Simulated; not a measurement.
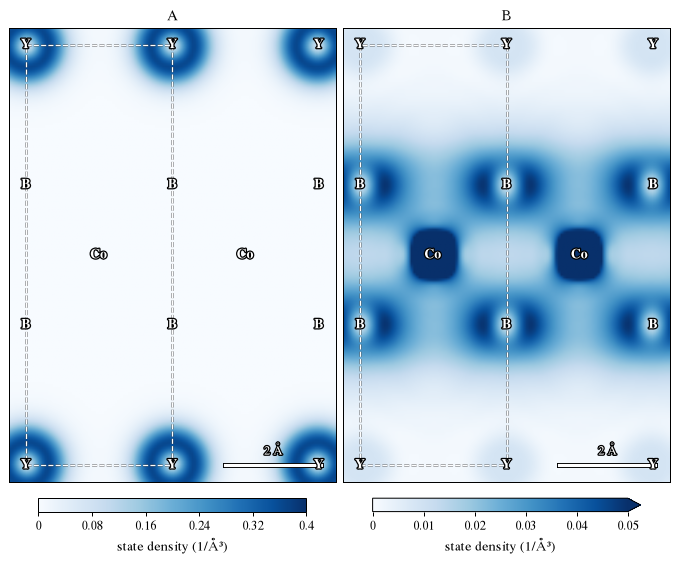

YCo₃B₂: densities of the states in two energy windows, on the (110) plane of the conventional cell.

Space group P6/mmm; the calculation finds a residual pressure of about −4 GPa at this fixed cell; spin-polarised.

Level of theory: DFT PBE, scalar-relativistic, plane waves, PAW.

The plotted fields are those of the smooth pseudo-waves, so they aren't physical inside the PAW spheres.

Question: Match the panels to the energy ranges (zero at the Fermi level): −22.5 to −21.1 eV and −7.1 to −3.6 eV.

Answer: Panel A: −22.5 to −21.1 eV, a separate group of bands (semicore or deep states), mainly Y 4p (over 95 %).
Panel B: −7.1 to −3.6 eV, the middle third of the occupied valence band, mainly Co 3d (40 %), B 2p (35 %) and B 2s (10 %).
The characters are Löwdin shares on a minimal set of atomic orbitals. At the bottom of an sp band the diffuse p orbitals of such a set take a share of s-like charge between the atoms, so the p share there is overstated.

The run took 47 s on 2 threads of Arm Neoverse V1, on a shared host, peak memory 0.74 GiB.
